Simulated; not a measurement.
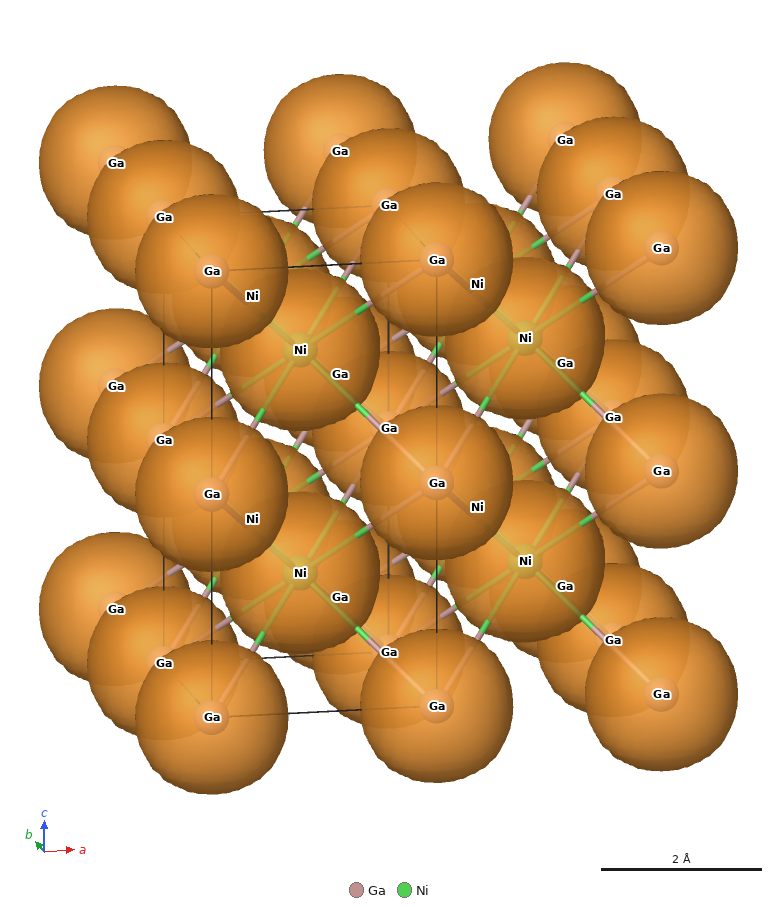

*GaNi. Isosurface of the valence charge density (pseudo) at 0.4 e/Å³ (orange), seen slightly off an axis. Sticks mark near contacts.*

Space group Pm-3m; the program warned that a starting moment wasn't kept; spin-polarised, but the moments vanished.

Method: DFT, r2SCAN, PAW with the program's default frozen-core files, scalar-relativistic.

In a PAW calculation such maps are meaningful between the atoms, not at the nuclei.

### Which contacts does the surface bridge?

At this value the density breaks into separate islands; it holds about 85 % of the electrons treated as valence (semicore included). It bridges none of the near contacts. It is pinched off along the shortest Ga–Ni (2.50 Å) contacts. On the grid the lowest density along these lines, outside the cores, is 0.32 e/Å³ (Ga–Ni, 2.50 Å).

The run behind this (4 atoms in its input) needed 66 s of wall time on 2 threads of Intel Xeon Platinum 8259CL (Skylake/Cascade Lake), with a peak memory of 0.68 GiB. The host was shared, and the program was a development build.
